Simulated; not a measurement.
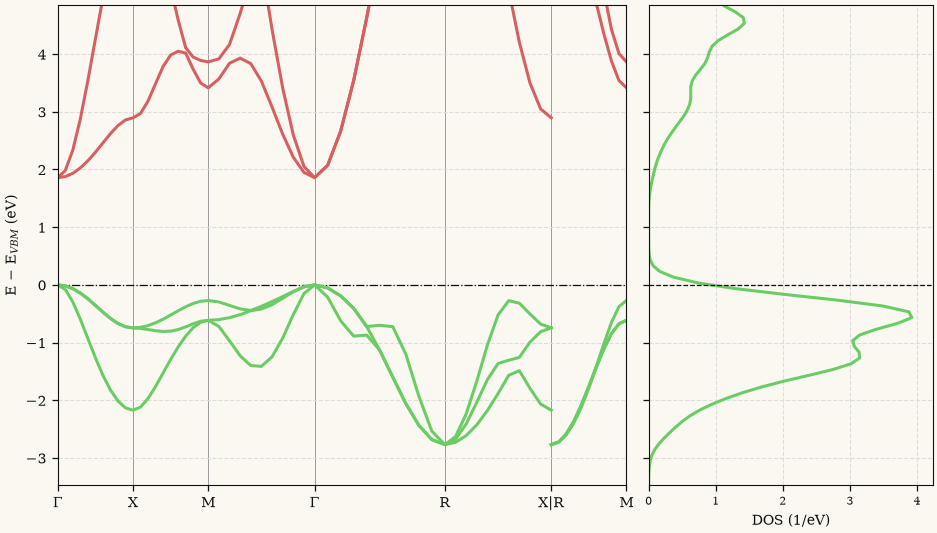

Band structure and density of states. Energies are counted from the top of the valence band. The DOS curve is built from the levels of the k mesh with Gaussians 0.55 eV wide, which also blur the band edges; ripples of that width can come from the mesh.

Q: Which system does the plot belong to?
A. CsCl-type BaO, space group Pm-3m (No. 221), 2 atoms in the cell, relaxed with r2SCAN (cubic a = 3.319 Å); PBE
B. monoclinic HfO₂, space group P2_1/c (No. 14), 12 atoms in the cell (a = 5.12 Å, b = 5.19 Å, c = 5.28 Å, α = 90.00°, β = 99.35°, γ = 90.00°); revPBE
C. rutile-type CaCl₂, space group P4_2/mnm, 6 atoms in the cell, relaxed with r2SCAN (a = 6.405 Å, c = 4.164 Å (tetragonal axes)); PBE

A: A. The bands leave a gap. The gap along this path is 1.86 eV and direct: both edges lie at Γ. Three bands meet at the valence-band top at Γ: it is triply degenerate (spin aside). The direct gaps are 3.69 eV at M, 1.86 eV at Γ and 3.64 eV at X. A simple cubic lattice: the path Γ–X–M–Γ–R–X|R–M runs through the special points of its Brillouin zone.

Method: PBE, built-in PAW set, no spin polarisation, no spin-orbit coupling, 8×8×8 k mesh, 420 eV cutoff, Fermi-Dirac smearing of 0.02 eV.

Spin-orbit coupling is left out, which matters for Ba. LDA, GGA and most meta-GGA functionals understate gaps. The usual form of BaO is rocksalt.

Wall-clock times: PBE band structure (2 runs, 2 to 6 atoms), 4.6 to 10 s each on 2 threads; revPBE band structure (12 atoms), 66 s on 4 threads. They ran on AMD EPYC 7R13 (Zen 3) or Intel Xeon at 2.5 GHz (Skylake/Cascade Lake), where recorded. This isn't a like-for-like benchmark. Some hosts were shared, and the program was a development build.
